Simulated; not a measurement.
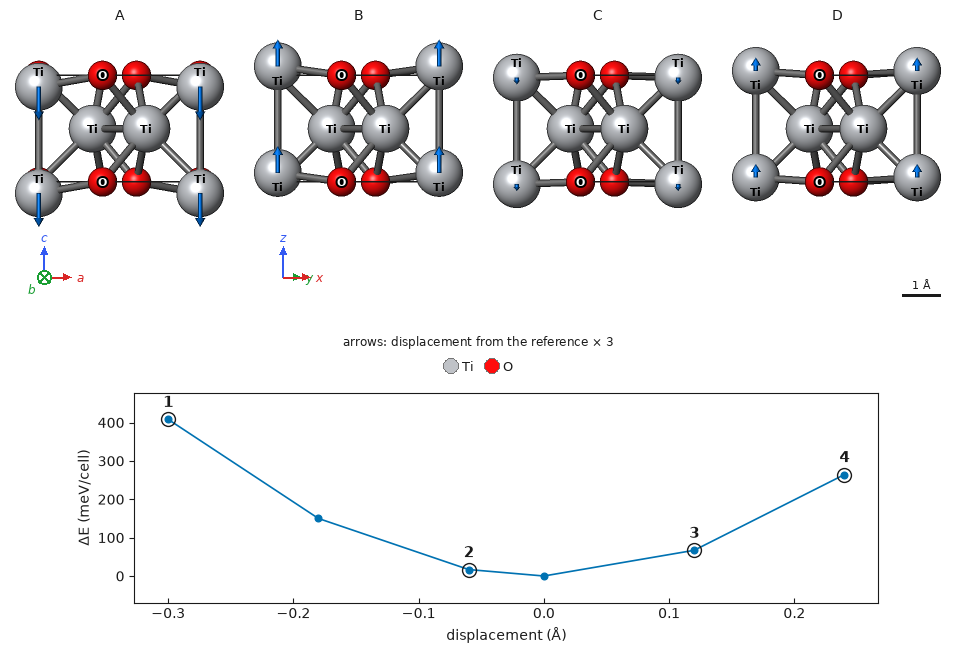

Crystalline TiO (P-62m): a Ti atom (one in each cell of 6 atoms) is moved along Cartesian [0 0 1], all else fixed. The frames are shuffled; the numbered points of the plot belong to them. Style: ball-and-stick. Shown: the cell of the calculation, along the b axis. Blue arrows: displacements from the reference.

Theory: DFT PBEsol, scalar-relativistic, plane waves, PAW. (plane-wave cutoff 420 eV; k-point mesh 12 × 12 × 16; occupations gaussian; smearing width 0.15 eV; no spin polarisation). Energies (free energies at the smearing named) are counted from the relaxed crystal.

Question: Which frame belongs to which numbered point?

Answer: Point 1 is frame A (the displacement −0.30 Å, 408 meV/cell); 2 is frame C (the displacement −0.06 Å, 17 meV/cell); 3 is frame D (the displacement 0.12 Å, 67 meV/cell); 4 is frame B (the displacement 0.24 Å, 264 meV/cell). The lowest computed point lies at the displacement 0.00 Å (0 meV/cell). At the ends of the scan the energy is 408 meV/cell (−0.30 Å) and 264 meV/cell (0.24 Å). A fit over the points gives a curvature at zero of about 9.2 eV/Å². At the highest point the shortest interatomic distance is 1.98 Å, against 1.96 Å in the reference. The distortion takes the space group from P-62m to P31m.

Cost: 6 of the runs behind this (PBEsol single point; inputs of 6 atoms) took 31 to 65 s of wall time each (median 48 s), on one thread of Arm Neoverse V1. Launch command: `dft run input.yaml --threads 1 --pin off --max-ram 2560MiB --backend cpu --events-out ev --progress --plain --runs-dir out`. The hosts were shared with other jobs. The program was a development build.
